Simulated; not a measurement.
# Single-point calculation of HfN

System: HfN (F-43m, 2 atoms in the cell).
Method: DFT LDA, scalar-relativistic, plane waves, PAW, no spin polarisation.

The structure derives from a Materials Project entry. Figures and captions count atoms from 1; the log counts them from 0 in places.

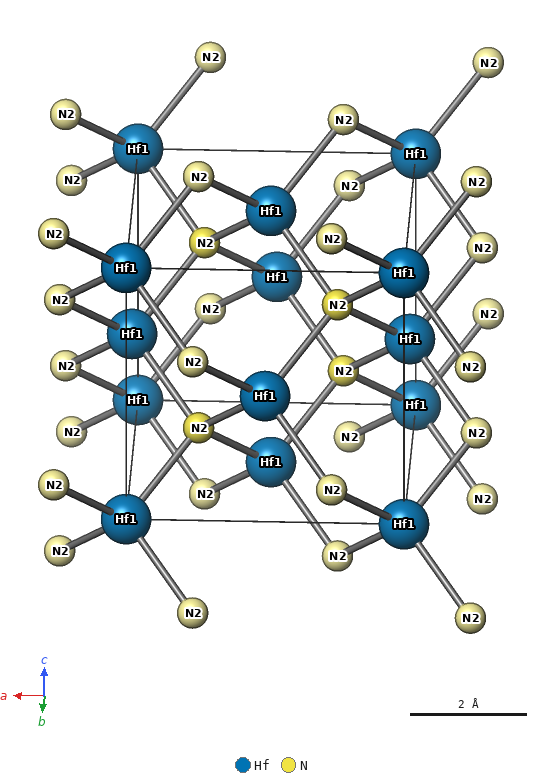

Figure 1. The structure as given in the input (ball-and-stick view of the cell 4 times as large as that of the calculation, set on its symmetry axes, seen at an oblique angle; neighbours outside the cell are drawn fainter; atoms are numbered from 1 in the order of the input). An atom can appear more than once, as a periodic image. Near neighbours in the periodic cell (some may lie outside the picture): Hf has 4 N at 2.09 Å; N has 4 Hf at 2.09 Å.

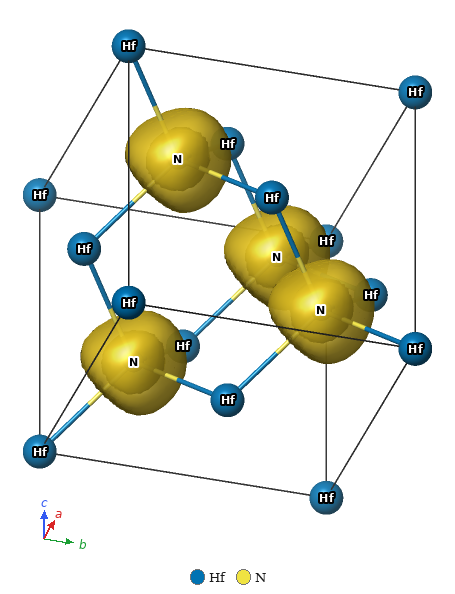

Figure 2. Isosurface of the electron localisation function at 0.75 (yellow), seen at an oblique angle. Core shells and regions of very low density are left out. Sticks mark near contacts. The outline is the cell set on symmetry axes. Profiles from the grid: Hf–N (2.09 Å): the ELF peaks at about 0.80 in the valence shell of N, 0.6 Å from its nucleus, and drops to about 0.25 between the two atoms; no shared pair; the contact is polar. The plotted fields are those of the smooth pseudo-waves, so they aren't physical inside the PAW spheres.

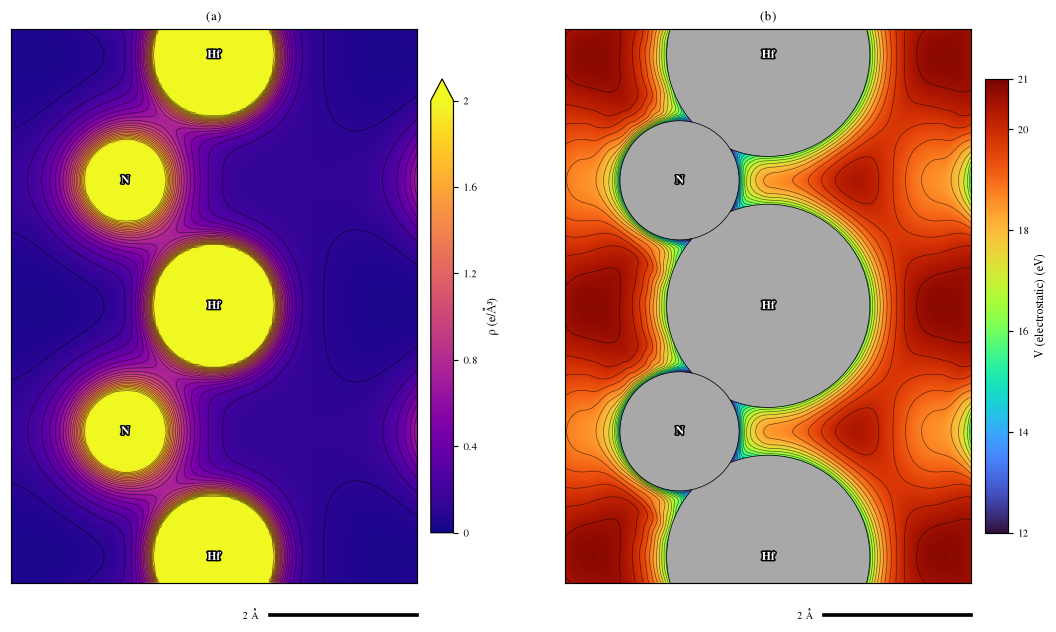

Figure 3. (a) valence electron density; (b) electrostatic potential (local pseudopotential plus Hartree) felt by an electron on the (011) plane of the conventional cell. Grey discs, where drawn, cover atomic cores. Atoms in the plane: Hf and N. Hf–N (2.09 Å): ρ is about 0.81 e/Å³ halfway. Away from the nuclei the density in this plane falls to 0.04 e/Å³ at its lowest. Outside the cores the potential energy rises away from the atoms and is highest about 2.1 Å from the nearest atoms; outside the discs it spans about 8 eV, and its zero is arbitrary.

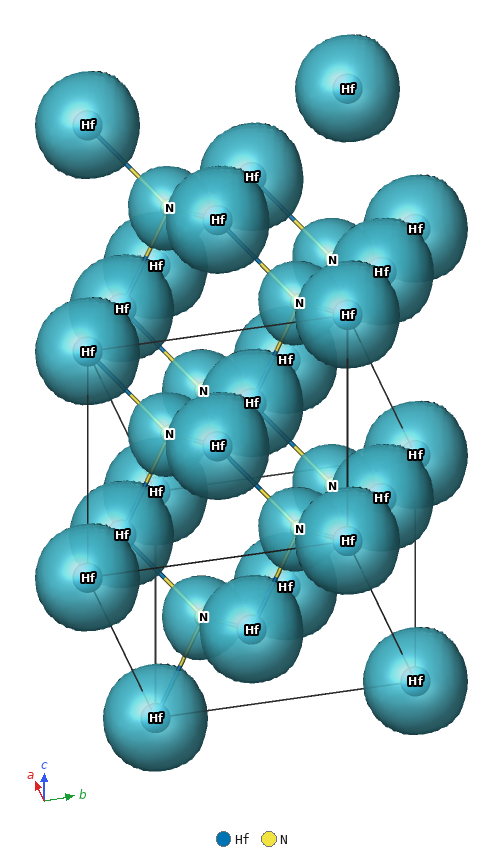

Figure 4. Isosurface of the valence electron density at 1 e/Å³ (cyan), seen at an oblique angle. Sticks mark near contacts. The outline is the cell set on symmetry axes. At this value the density breaks into separate islands; it holds about 80 % of the electrons treated as valence (semicore included). It is pinched off along the Hf–N (2.09 Å) contacts. On the grid the lowest density along these lines, outside the cores, is 0.75 e/Å³ (Hf–N, 2.09 Å).

The input and output of the run follow.

**Input file**
```yaml
crystal:
  lattice:
    - [0.0, 2.4146129775, 2.4146129775]
    - [2.4146129775, 0.0, 2.4146129775]
    - [2.4146129775, 2.4146129775, 0.0]
  atoms:
    - { symbol: Hf, position: [0.0, 0.0, 0.0] }
    - { symbol: "N", position: [0.75, 0.75, 0.75] }
basis:
  ecutwfc: 420
kpoints:
  mp_grid: { grid: [12, 12, 12] }
hamiltonian:
  xc: lda
scf:
  occupations: { method: gaussian, width: 0.15 }
output:
  forces: true
  stress: true
  eigenvalues: true
  write_density: true
  write_potential: true
  elf: true
  volumetric_format: npy
```

Command:
```bash
dft run input.yaml --threads 2 --pin off --max-ram 5120MiB --backend cpu --events-out ev --progress --plain --runs-dir out
```

**Log**
```
Engine: dft, aarch64-unknown-linux-gnu
Pseudopotentials: kind: paw
Pseudopotential: Hf, paw, valence charge 26, recommended cutoff 420 eV (normal), Hf.paw
Pseudopotential: N, paw, valence charge 5, recommended cutoff 420 eV (normal), N.paw
Functional definition: SPW92
  exchange = slater_x
  correlation = pw_c
Crystal: 2 atoms, lattice volume = 28.156 Å³
Basis set: ecut = 420 eV, 537 PW (Γ)
Bands: 20, of which v1, the nominal top of the filled ones, is band 16 counted from 1 (15 counted from 0)
Symmetry: 24 space group operations
Space group: F-43m (ITA 216), of the structure as read, at distance tolerance 3.0e-5 Å
k-points: 72 of 1728 (time reversal used)
Non-local potential: Hf, projectors of the file, l = 0: 3, l = 1: 2, l = 2: 2, l = 3: 3
Non-local potential: N, projectors of the file, l = 0: 2, l = 1: 2, l = 2: 1
PAW form: soft (Blöchl's): semilocal exchange-correlation on the pseudo side does not see the compensation charge
PAW frozen core: Hf, regenerated for the run's functional, and the local potential with it (the file was generated under x = pbe(κ = 0.804, μ = 0.2195149727645171), c = pbe(β = 0.06672455060314922))
PAW frozen core: N, regenerated for the run's functional, and the local potential with it (the file was generated under x = pbe(κ = 0.804, μ = 0.2195149727645171), c = pbe(β = 0.06672455060314922))
PAW one-centre angular grid: Hf, 590 points (default); XC on 64 Gauss nodes
PAW one-centre angular grid: N, 110 points (default); XC on 64 Gauss nodes
Initial density: superposition of atomic densities (neutral atoms: chi_scale 0, normalization atom), corrected by the library's trained network
Initial wavefunctions: pseudopotential atomic-orbital guess
Functional: x = slater, c = lda
SCF iter   1: F=—  HF=-15853.902835 eV  |F-HF|=—  |Δ(HF+E_count)|=         —  Δρ=1.48e-2  dr2=6.78e-2  ethr=1.77e-3  ⟨swp⟩=4.4  Hψ=5664  notcnv=0
preconditioner: auto → Kerker (q_TF=auto, 2.772 Å⁻¹)  [metal: Δε(μ)=0.088 eV  Ē_g=18.470 eV  σ=0.150 eV  W_gap=0.32  n_scr=14 (ndim 8)  ℏωp=37.7 eV  f_vac=0.001  D(μ)=0.99/eV (n_scr^D=8)]
SCF iter   2: F=—  HF=-15853.887538 eV  |F-HF|=—  |Δ(HF+E_count)|=   1.53e-2  Δρ=4.15e-3  dr2=3.61e-3  ethr=2.19e-4  ⟨swp⟩=1.1  Hψ=2030  notcnv=0  defer=5
SCF iter   3: F=—  HF=-15853.887009 eV  |F-HF|=—  |Δ(HF+E_count)|=   5.30e-4  Δρ=2.16e-3  dr2=1.01e-3  ethr=1.17e-5  ⟨swp⟩=2.0  Hψ=2088  notcnv=0  defer=5
SCF iter   4: F=—  HF=-15853.886842 eV  |F-HF|=—  |Δ(HF+E_count)|=   1.67e-4  Δρ=1.12e-3  dr2=3.00e-4  ethr=3.26e-6  ⟨swp⟩=2.3  Hψ=2444  notcnv=0  defer=5
SCF iter   5: F=—  HF=-15853.886796 eV  |F-HF|=—  |Δ(HF+E_count)|=   4.62e-5  Δρ=3.58e-4  dr2=3.61e-5  ethr=9.66e-7  ⟨swp⟩=2.5  Hψ=2364  notcnv=0  defer=5
SCF iter   6: F=—  HF=-15853.886794 eV  |F-HF|=—  |Δ(HF+E_count)|=   1.31e-6  Δρ=9.94e-5  dr2=2.00e-6  ethr=1.17e-7  ⟨swp⟩=2.0  Hψ=2017  notcnv=0  defer=5
SCF iter   7: F=—  HF=-15853.886793 eV  |F-HF|=—  |Δ(HF+E_count)|=   1.84e-6  Δρ=2.54e-5  dr2=1.58e-7  ethr=6.46e-9  ⟨swp⟩=2.4  Hψ=2726  notcnv=0  defer=5
SCF iter   8: F=-15853.886792 eV  HF=-15853.886792 eV  |F-HF|=4.44e-9  |Δ(HF+E_count)|=   1.52e-7  Δρ=6.05e-6  dr2=8.75e-9  ethr=3.23e-10  ⟨swp⟩=10.0  Hψ=9699  notcnv=0
SCF 1 converged in 8 iterations: F = -15853.886792 eV  dr2 = 8.75e-9
  greatest PAW one-centre occupation: 0.998 electrons in one spin orbital (limit 2), on the Hf atom at site 0 (counted from 0), in its partial waves of l = 3
SCF converged after 8 iterations
Free energy (F): -15853.886792 eV
Harris-Foulkes:  -15853.886792 eV  (|F-HF|=4.44e-9)
Internal energy: -15853.875445 eV  (E = F + TS)
E sigma→0 (E₀):  -15853.881119 eV
Entropy (-TS):   -0.011347 eV (-5.674 meV/atom)
Fermi energy:    18.473436 eV
--- Per-component energies (eV) ---
  E_band       = 26.913300
  E_kinetic    = 556.635252
  E_local      = -5532.558683  (includes V_loc(G=0)·N_el)
  E_nonlocal   = -1184.520143
  E_hartree    = 2569.053161
  E_xc         = -357.690144
  E_vxc        = -343.473979  (∫ρ·V_xc dr)
  E_paw        = -6804.789214  (= ΣΔE_a)
  E_vpaw       = 1392.728008  (= ΣTr[D̂ρ^β])
  E_aug_tail   = 0.000088  (compensation charges beyond the density's cutoff)
  E_ewald      = -5102.543048
  E_core_change = 2.537287  (= ΣΔE_core)
  E_smearing   = -0.011347  (= −TS)
  E_closure    = -0.000000  (closes the sum)
  Σ components = -15853.886792   (vs F -15853.886792, Δ=0.00e0)
--- Forces (eV/Å), atoms counted from 1 ---
  atom   1  Hf    -0.00000000     0.00000000     0.00000000
  atom   2  N      0.00000000    -0.00000000     0.00000000
  max |Σ_I F_I| component: 1.85e-16 eV/Å
--- Stress (GPa, compression-positive) ---
        0.119294       0.000000      -0.000000
        0.000000       0.119294       0.000000
       -0.000000      -0.000000       0.119294
  P = ⅓ Tr σ = 0.1193 GPa (1.193 kbar)
--- Band table (eV; the first three rows and the last of 72) ---
  k-point 0: bands = ["-43.8636", "-12.4471", "-12.4471", "-12.4471", "2.1352", "6.1464", "6.1464", "6.1464", "6.2289", "6.2289", "6.2289", "6.3015", "12.7876", "12.7876", "12.7876", "18.0164", "20.6872", "20.6872", "25.3284", "25.3284"]
  k-point 1: bands = ["-43.8618", "-12.4883", "-12.4523", "-12.4523", "2.2282", "6.1468", "6.1484", "6.1484", "6.2255", "6.2255", "6.2290", "6.3060", "12.6371", "12.8438", "12.8438", "18.3900", "20.5625", "20.5625", "25.1365", "25.5146"]
  k-point 2: bands = ["-43.8568", "-12.5986", "-12.4665", "-12.4665", "2.4760", "6.1487", "6.1535", "6.1535", "6.2169", "6.2169", "6.2293", "6.3160", "12.3577", "12.9892", "12.9892", "19.2740", "20.3408", "20.3408", "24.7181", "25.8158"]
  k-point 71: bands = ["-43.8275", "-12.9101", "-12.7566", "-12.6473", "3.8362", "6.1472", "6.1716", "6.1897", "6.1902", "6.1923", "6.2062", "6.2885", "12.6066", "13.2622", "14.8661", "17.1432", "19.8583", "22.1662", "23.7887", "25.3713"]
```

**Results in brief**

```csv
quantity,value
outcome,converged
space group (tolerance 0.01 Å),F-43m (216)
electrons treated,31
free energy,−15853.8868 eV
Fermi energy,18.473 eV
gap on the k-point mesh,none (metallic)
pressure,0.12 GPa
largest force (length of the vector),under 0.001 eV/Å
hardware,"2 threads of Arm Neoverse V2, 24 GiB of memory available, shared host"
wall time,2.5 s (CPU time 4.8 s)
peak memory,0.33 GiB
```

Spin–orbit coupling is left out, which matters for Hf. The cell holds an odd number of electrons but the run has no spin polarisation.
